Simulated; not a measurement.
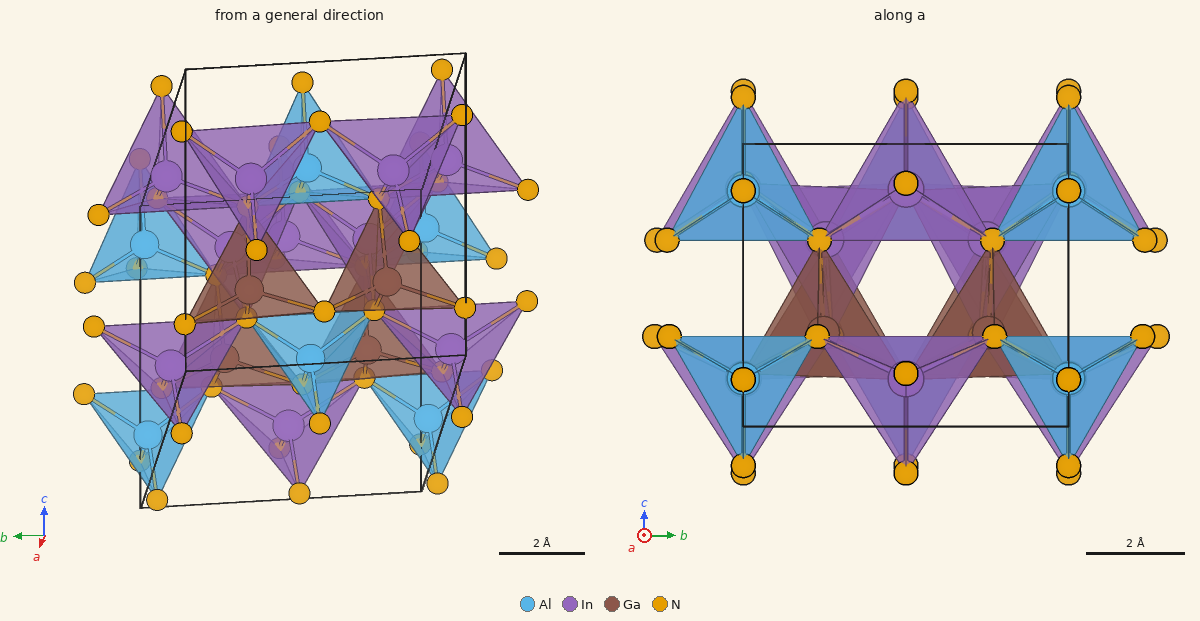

The crystal in a polyhedral representation, seen from a general direction and along the a axis. The conventional unit cell is drawn as a box. A few atoms beyond the faces are included.

The composition is AlIn₂GaN₄.

What does the coordination shell of Ga look like?

Answer. Four N in a tetrahedral arrangement at about 2.0 to 2.1 Å.

What does the coordination shell of In look like?

Answer. Each In has four N in a distorted tetrahedral arrangement at about 2.1 to 2.2 Å.

Describe the bonded network.

Answer. The bonds build a three-dimensional framework.

How do the coordination polyhedra connect to each other, and what are they?

Answer. The polyhedra are AlN4 tetrahedra, GaN4 tetrahedra and InN4 tetrahedra; they share corners.

The model was built from a structure listed in the Materials Project, with elements exchanged, so it need not be a known form of the compound. Atoms and cell were optimised with DFT PBEsol, scalar-relativistic, plane waves, PAW.

Timing: the PBEsol cell relaxation behind this (16 atoms in its input) took 4.9 min on 2 threads of AMD EPYC 9R45 (Zen 5), with a peak memory of 1.9 GiB. The host was shared, so the time is rough. The program was a development build.
